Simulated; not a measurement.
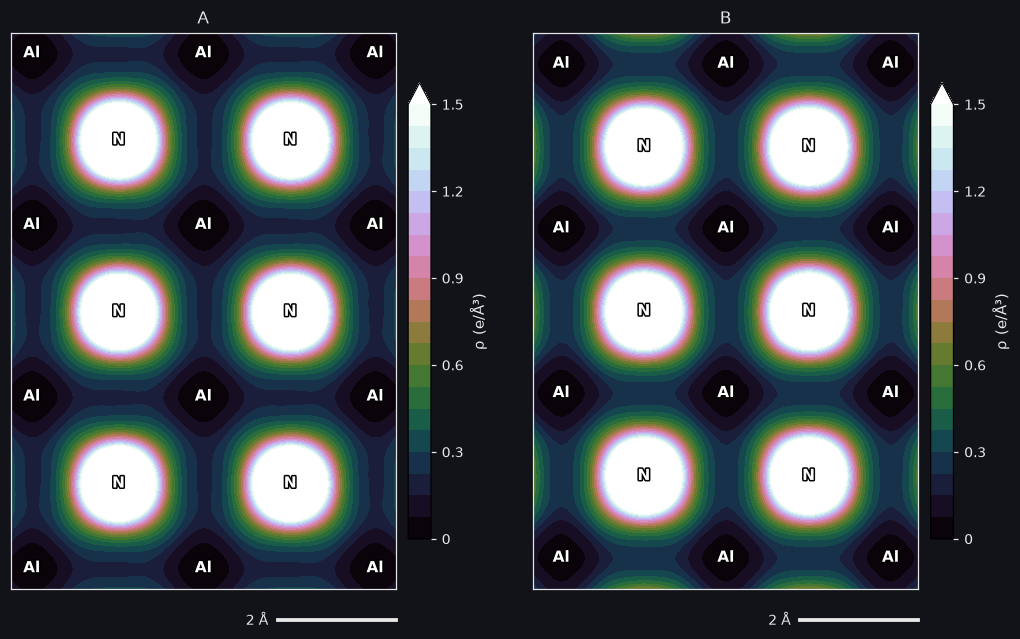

AlN. The valence electron density of two cells that differ in size, on the (001) plane of each (indices in the axes of the calculation cell), at one length scale and on one colour scale: A has 8.7 Å³ an atom and B 7.7.

All numbers below come from DFT LDA, scalar-relativistic, plane waves, PAW.

In a PAW calculation such maps are meaningful between the atoms, not at the nuclei.

> What does the compression do to the bonding and the properties?

From the larger cell to the smaller, one Al–N contact goes from 2.06 to 1.97 Å, and the density at its midpoint from 0.5 to 0.58 e/Å³; the pressure goes from −18 to 15 GPa; the Kohn–Sham gap goes from 4.0 eV to 5.0 eV.

Timing: of two timed runs behind this (LDA single point; inputs of 4 atoms), the shorter needed 6.3 s of wall time and the longer 6.7 s, on one thread of Arm Neoverse N1. The hosts were shared with other jobs. The program was a development build.
